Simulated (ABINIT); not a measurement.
Geometry relaxation, with input and output: GaN (part 1 of 4)

System: GaN (P6₃mc, 4 atoms in the cell).
Method: Kohn-Sham DFT of a periodic cell, PBEsol, JTH PAW PBE v2.0, no spin polarisation (ABINIT 10.8.3).

The structure derives from an entry of the Crystallography Open Database.

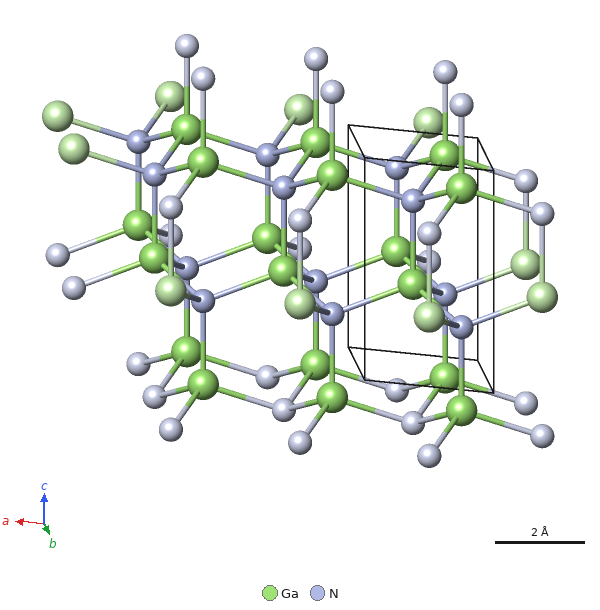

The starting structure (ball-and-stick view of the cell of the calculation, repeated 3 × 2 × 1, seen at an oblique angle; neighbours outside the cell are drawn fainter). Near neighbours in the crystal (not all of them lie inside the picture): Ga has 4 N at 1.94 to 1.95 Å; N has 4 Ga at 1.94 to 1.95 Å.

### Input
```
# Pseudopotentials
pp_dirpath "./"
pseudos "Ga.GGA_PBE-JTH.xml, N.GGA_PBE-JTH.xml"

# Structure
acell 3*1.0 Angstrom
rprim
     3.1800000000     0.0000000000     0.0000000000
    -1.5900000000     2.7539607840     0.0000000000
     0.0000000000     0.0000000000     5.1660000000
ntypat 2
znucl 31 7
natom 4
typat 1 1 2 2
chkprim 0
chksymtnons 0
tolsym 1.0e-6
xred
            2/3            1/3            1/2
            1/3            2/3            0.0
            2/3            1/3            7/8
            1/3            2/3            3/8

# Plane-wave basis
ecut 544.227725 eV
pawecutdg 40.0
ecutsm 0.5

# k points
kptopt 1
ngkpt 8 8 4
nshiftk 1
shiftk 0.0 0.0 0.0

# Exchange and correlation
ixc -116133

# Bands and occupations
nband 22
occopt 3
tsmear 0.05 eV

# SCF cycle
nstep 80
tolvrs 1.0e-12

# Output
iomode 3
prteig 0
prtebands 0
prtwf 0
prtden 0

# Relaxation
ionmov 22
optcell 2
ntime 50
tolmxf 2.0e-5
dilatmx 1.08
```

Launched with:
```bash
abinit run.abi > log 2>&1
```

### Log
```
.Version 10.8.3 of ABINIT
 Symmetries : space group P6_3 m c (#186); Bravais hP (primitive hexag.)
================================================================================
 Values of the parameters that define the memory need of the present run
     intxc =       0    ionmov =      22      iscf =      17    lmnmax =      18
     lnmax =       6     mgfft =      45  mpssoang =       3    mqgrid =    3002
     natom =       4  nloc_mem =       2    nspden =       1   nspinor =       1
    nsppol =       1      nsym =      12    n1xccc =       1    ntypat =       2
    occopt =       3   xclevel =       2
       mpw =        1671          nfft =       40500          nkpt =          30
 PAW method is used; the additional fine FFT grid is defined by:
   mgfftf=        64    nfftf =    102400
================================================================================
================================================================================

--------------------------------------------------------------------------------
------------- Echo of variables that govern the present computation ------------
--------------------------------------------------------------------------------
 -outvars: echo values of preprocessed input variables --------
            acell      1.8897261259E+00  1.8897261259E+00  1.8897261259E+00 Bohr
              amu      6.97230000E+01  1.40067400E+01
          chkprim           0
      chksymtnons           0
          dilatmx      1.08000000E+00
             ecut      2.00000000E+01 Hartree
           ecutsm      5.00000000E-01 Hartree
           ionmov          22
              ixc     -116133
         kptrlatt        8    0    0      0    8    0      0    0    4
          kptrlen      3.90493007E+01
            natom           4
            nband          22
            ngfft          30      30      45
          ngfftdg          40      40      64
             nkpt          30
            nstep          80
             nsym          12
            ntime          50
           ntypat           2
           occopt           3
          optcell           2
        pawecutdg      4.00000000E+01 Hartree
         pawxcdev           0
           prtden           0
        prtebands           0
           prteig           0
            prtwf           0
            rprim      3.1800000000E+00  0.0000000000E+00  0.0000000000E+00
                      -1.5900000000E+00  2.7539607840E+00  0.0000000000E+00
                       0.0000000000E+00  0.0000000000E+00  5.1660000000E+00
          spgroup         186
           tolmxf      2.00000000E-05
           tolsym      1.00000000E-06
           tolvrs      1.00000000E-12
           tsmear      1.83746611E-03 Hartree
            typat      1  1  2  2
           useylm           1
           xangst      1.5900000000E+00  9.1798692800E-01  2.5830000000E+00
                       1.9492142795E-17  1.8359738560E+00  0.0000000000E+00
                       1.5900000000E+00  9.1798692800E-01  4.5202500000E+00
                       1.9492142795E-17  1.8359738560E+00  1.9372500000E+00
            xcart      3.0046645402E+00  1.7347438811E+00  4.8811625832E+00
                       3.6834811490E-17  3.4694877622E+00  0.0000000000E+00
                       3.0046645402E+00  1.7347438811E+00  8.5420345206E+00
                       3.6834811490E-17  3.4694877622E+00  3.6608719374E+00
             xred      6.6666666667E-01  3.3333333333E-01  5.0000000000E-01
                       3.3333333333E-01  6.6666666667E-01  0.0000000000E+00
                       6.6666666667E-01  3.3333333333E-01  8.7500000000E-01
                       3.3333333333E-01  6.6666666667E-01  3.7500000000E-01
            znucl       31.00000    7.00000

================================================================================

 chkinp: Checking input parameters for consistency.

================================================================================
== DATASET  1 ==================================================================

--- !DatasetInfo
iteration_state: {dtset: 1, }
dimensions: {natom: 4, nkpt: 30, mband: 22, nsppol: 1, nspinor: 1, nspden: 1, mpw: 1671, }
cutoff_energies: {ecut:  20.0, pawecutdg:  40.0, }
electrons: {nelect:   3.60000000E+01, charge:   0.00000000E+00, occopt:   3.00000000E+00, tsmear:   1.83746611E-03, }
meta: {optdriver: 0, ionmov: 22, optcell: 2, iscf: 17, paral_kgb: 0, }
...

 Real(R)+Recip(G) space primitive vectors, cartesian coordinates (Bohr,Bohr^-1):
 R(1)=  6.0093291  0.0000000  0.0000000  G(1)=  0.1664079  0.0960757  0.0000000
 R(2)= -3.0046645  5.2042316  0.0000000  G(2)=  0.0000000  0.1921513  0.0000000
 R(3)=  0.0000000  0.0000000  9.7623252  G(3)=  0.0000000  0.0000000  0.1024346
 Unit cell volume ucvol=  3.0530638E+02 bohr^3
 Angles (23,13,12)=  9.00000000E+01  9.00000000E+01  1.20000000E+02 degrees

 Coarse grid specifications (used for wave-functions):

 getcut: wavevector=  0.0000  0.0000  0.0000  ngfft=  30  30  45
         ecut(hartree)=     23.328   => boxcut(ratio)=   2.07298

 Fine grid specifications (used for densities):

 getcut: wavevector=  0.0000  0.0000  0.0000  ngfft=  40  40  64
         ecut(hartree)=     46.656   => boxcut(ratio)=   2.13210

--- Pseudopotential description ------------------------------------------------
- pspini: atom type   1  psp file is ./Ga.GGA_PBE-JTH.xml
 Pseudopotential format is: paw10
 basis_size (lnmax)=  6 (lmn_size= 18), orbitals=   0   0   1   1   2   2
 Spheres core radius: rc_sph= 2.10359248
 Shapefunction is BESSEL type: shapef(r,l)=aa(1,l)*jl(q(1,l)*r)+aa(2,l)*jl(q(2,l)*r)
 Radius for shape functions =  1.80829011
 Compensation charge density is not taken into account in XC energy/potential

- pspini: atom type   2  psp file is ./N.GGA_PBE-JTH.xml
 Pseudopotential format is: paw10
 basis_size (lnmax)=  4 (lmn_size=  8), orbitals=   0   0   1   1
 Spheres core radius: rc_sph= 1.20497474
 Shapefunction is SIN type: shapef(r)=[sin(pi*r/rshp)/(pi*r/rshp)]**2
 Radius for shape functions =  1.00243812
 Compensation charge density is not taken into account in XC energy/potential

   1.92321609E+03                                ecore*ucvol(ha*bohr**3)
--------------------------------------------------------------------------------

================================================================================

=== [ionmov=22] Limited-memory Broyden-Fletcher-Goldfarb-Shanno method
================================================================================

--- Iteration: ( 1/50) Internal Cycle: (1/1)
--------------------------------------------------------------------------------

---SELF-CONSISTENT-FIELD CONVERGENCE--------------------------------------------

--- !BeginCycle
iteration_state: {dtset: 1, itime: 1, icycle: 1, }
solver: {iscf: 17, nstep: 80, nline: 4, wfoptalg: 10, }
tolerances: {tolvrs: 1.00E-12, }
...

     iter   Etot(hartree)      deltaE(h)  residm     nres2
 ETOT  1  -177.88691252958    -1.779E+02 1.012E+00 4.100E+01
 ETOT  2  -178.19033593403    -3.034E-01 4.484E-02 1.055E+01
 ETOT  3  -178.17839690931     1.194E-02 1.030E-02 9.543E-01
 ETOT  4  -178.17886597408    -4.691E-04 2.770E-03 8.142E-02
 ETOT  5  -178.17870104511     1.649E-04 1.662E-03 4.561E-03
 ETOT  6  -178.17879296917    -9.192E-05 2.532E-04 1.425E-03
 ETOT  7  -178.17880045130    -7.482E-06 1.356E-04 4.697E-04
 ETOT  8  -178.17880068121    -2.299E-07 2.075E-05 6.506E-06
 ETOT  9  -178.17880074398    -6.277E-08 1.132E-05 1.951E-06
 ETOT 10  -178.17880074254     1.439E-09 1.743E-06 1.628E-07
 ETOT 11  -178.17880074283    -2.937E-10 9.607E-07 5.162E-08
 ETOT 12  -178.17880074261     2.159E-10 1.507E-07 6.303E-09
 ETOT 13  -178.17880074260     1.376E-11 9.553E-08 4.496E-10
 ETOT 14  -178.17880074260    -4.434E-12 2.041E-08 3.210E-10
 ETOT 15  -178.17880074260     6.537E-13 1.529E-08 1.850E-10
 ETOT 16  -178.17880074260     4.547E-13 3.791E-09 5.051E-12
 ETOT 17  -178.17880074260     2.842E-14 2.815E-09 1.350E-12
 ETOT 18  -178.17880074260    -6.253E-13 7.054E-10 6.035E-13

 At SCF step   18       nres2   =  6.04E-13 < tolvrs=  1.00E-12 =>converged.

 Cartesian components of stress tensor (hartree/bohr^3)
  sigma(1 1)= -3.76612024E-05  sigma(3 2)=  0.00000000E+00
  sigma(2 2)= -3.76612019E-05  sigma(3 1)=  0.00000000E+00
  sigma(3 3)= -1.06388245E-04  sigma(2 1)=  0.00000000E+00

--- !ResultsGS
iteration_state: {dtset: 1, itime: 1, icycle: 1, }
comment   : Summary of ground state results
lattice_vectors:
- [  6.0093291,   0.0000000,   0.0000000, ]
- [ -3.0046645,   5.2042316,   0.0000000, ]
- [  0.0000000,   0.0000000,   9.7623252, ]
lattice_lengths: [   6.00933,    6.00933,    9.76233, ]
lattice_angles: [ 90.000,  90.000, 120.000, ] # degrees, (23, 13, 12)
lattice_volume:   3.0530638E+02
convergence: {deltae: -6.253E-13, res2:  6.035E-13, residm:  7.054E-10, diffor: null, }
etotal    :  -1.78178801E+02
entropy   :   0.00000000E+00
fermie    :   2.48169099E-01
cartesian_stress_tensor: # hartree/bohr^3
- [ -3.76612024E-05,   0.00000000E+00,   0.00000000E+00, ]
- [  0.00000000E+00,  -3.76612019E-05,   0.00000000E+00, ]
- [  0.00000000E+00,   0.00000000E+00,  -1.06388245E-04, ]
pressure_GPa:   1.7820E+00
xred      :
- [  6.6667E-01,   3.3333E-01,   5.0000E-01, Ga]
- [  3.3333E-01,   6.6667E-01,   0.0000E+00, Ga]
- [  6.6667E-01,   3.3333E-01,   8.7500E-01,  N]
- [  3.3333E-01,   6.6667E-01,   3.7500E-01,  N]
cartesian_forces: # hartree/bohr
- [  3.58462010E-28,   2.06958138E-28,  -2.59948795E-03, ]
- [ -3.58462010E-28,  -2.06958138E-28,  -2.59948795E-03, ]
- [ -3.58462010E-28,  -2.06958138E-28,   2.59948795E-03, ]
- [  3.58462010E-28,   2.06958138E-28,   2.59948795E-03, ]
force_length_stats: {min:   2.59948795E-03, max:   2.59948795E-03, mean:   2.59948795E-03, }
...

 Integrated electronic density in atomic spheres:
 ------------------------------------------------
 Atom  Sphere_radius  Integrated_density
    1        2.10359         11.19763794
    2        2.10359         11.19763794
    3        1.20497          2.54319672
    4        1.20497          2.54319672

---OUTPUT-----------------------------------------------------------------------

 Cartesian coordinates (xcart) [bohr]
  3.00466454019337E+00  1.73474388108343E+00  4.88116258321980E+00
  3.68348114901061E-17  3.46948776216685E+00  0.00000000000000E+00
  3.00466454019337E+00  1.73474388108343E+00  8.54203452063465E+00
  3.68348114901061E-17  3.46948776216685E+00  3.66087193741485E+00
 Reduced coordinates (xred)
  6.66666666666667E-01  3.33333333333333E-01  5.00000000000000E-01
  3.33333333333333E-01  6.66666666666667E-01  0.00000000000000E+00
  6.66666666666667E-01  3.33333333333333E-01  8.75000000000000E-01
  3.33333333333333E-01  6.66666666666667E-01  3.75000000000000E-01
 Cartesian forces (fcart) [Ha/bohr]; max,rms= 2.59949E-03 1.50082E-03 (free atoms)
  3.58462009603387E-28  2.06958137741364E-28 -2.59948795274724E-03
 -3.58462009603387E-28 -2.06958137741364E-28 -2.59948795274724E-03
 -3.58462009603387E-28 -2.06958137741364E-28  2.59948795274724E-03
  3.58462009603387E-28  2.06958137741364E-28  2.59948795274724E-03
 Gradient of E wrt nuclear positions in reduced coordinates (gred)
 -2.15411617852351E-27 -1.22496436674863E-43  2.53770466609609E-02
  2.15411617852351E-27  1.22496436674863E-43  2.53770466609609E-02
  2.15411617852351E-27  1.22496436674863E-43 -2.53770466609609E-02
 -2.15411617852351E-27 -1.22496436674863E-43 -2.53770466609609E-02
 Scale of Primitive Cell (acell) [bohr]
  1.88972612590778E+00  1.88972612590778E+00  1.88972612590778E+00
 Real space primitive translations (rprimd) [bohr]
  6.00932908038675E+00  0.00000000000000E+00  0.00000000000000E+00
 -3.00466454019337E+00  5.20423164325028E+00  0.00000000000000E+00
  0.00000000000000E+00  0.00000000000000E+00  9.76232516643960E+00
 Unitary Cell Volume (ucvol) [Bohr^3]=  3.05306376932376E+02
 Angles (23,13,12)= [degrees]
  9.00000000000000E+01  9.00000000000000E+01  1.20000000000311E+02
 Lengths [Bohr]
  6.00932908038675E+00  6.00932908033026E+00  9.76232516643960E+00
 Stress tensor in cartesian coordinates (strten) [Ha/bohr^3]
 -3.76612024228715E-05  0.00000000000000E+00  0.00000000000000E+00
  0.00000000000000E+00 -3.76612019066420E-05  0.00000000000000E+00
  0.00000000000000E+00  0.00000000000000E+00 -1.06388245365911E-04
 Total energy (etotal) [Ha]= -1.78178800742604E+02

--- Iteration: ( 2/50) Internal Cycle: (1/1)
--------------------------------------------------------------------------------

---SELF-CONSISTENT-FIELD CONVERGENCE--------------------------------------------

--- !BeginCycle
iteration_state: {dtset: 1, itime: 2, icycle: 1, }
solver: {iscf: 17, nstep: 80, nline: 4, wfoptalg: 10, }
tolerances: {tolvrs: 1.00E-12, }
...

     iter   Etot(hartree)      deltaE(h)  residm     nres2
 ETOT  1  -178.17962838141    -1.782E+02 4.161E-05 2.460E-01
 ETOT  2  -178.17898671927     6.417E-04 5.716E-06 2.389E-02
 ETOT  3  -178.17892165818     6.506E-05 8.119E-06 4.463E-03
 ETOT  4  -178.17891409643     7.562E-06 1.053E-05 4.494E-04
 ETOT  5  -178.17891555323    -1.457E-06 1.668E-07 9.562E-05
 ETOT  6  -178.17891576127    -2.080E-07 2.765E-07 1.274E-05
 ETOT  7  -178.17891590109    -1.398E-07 7.392E-09 3.922E-06
 ETOT  8  -178.17891589408     7.002E-09 1.845E-09 3.827E-07
 ETOT  9  -178.17891589517    -1.081E-09 2.448E-10 2.975E-07
 ETOT 10  -178.17891589493     2.323E-10 1.776E-10 2.693E-08
 ETOT 11  -178.17891589490     2.930E-11 1.663E-11 7.971E-10
 ETOT 12  -178.17891589491    -4.064E-12 9.712E-12 4.997E-10
 ETOT 13  -178.17891589491    -6.537E-13 1.682E-12 2.956E-10
 ETOT 14  -178.17891589491     1.620E-12 7.980E-13 1.788E-10
 ETOT 15  -178.17891589491    -2.530E-12 2.203E-13 3.075E-12
 ETOT 16  -178.17891589491     1.648E-12 6.528E-14 1.345E-12
 ETOT 17  -178.17891589491     1.990E-13 3.399E-14 1.767E-13

 At SCF step   17       nres2   =  1.77E-13 < tolvrs=  1.00E-12 =>converged.

 Cartesian components of stress tensor (hartree/bohr^3)
  sigma(1 1)= -1.82196377E-05  sigma(3 2)=  0.00000000E+00
  sigma(2 2)= -1.82196372E-05  sigma(3 1)=  0.00000000E+00
  sigma(3 3)= -4.87805736E-05  sigma(2 1)=  0.00000000E+00
```

The PBEsol cell relaxation behind this (4 atoms in its input) took 5.7 min of wall time on one thread of Arm Neoverse V1. The host was shared with other jobs.
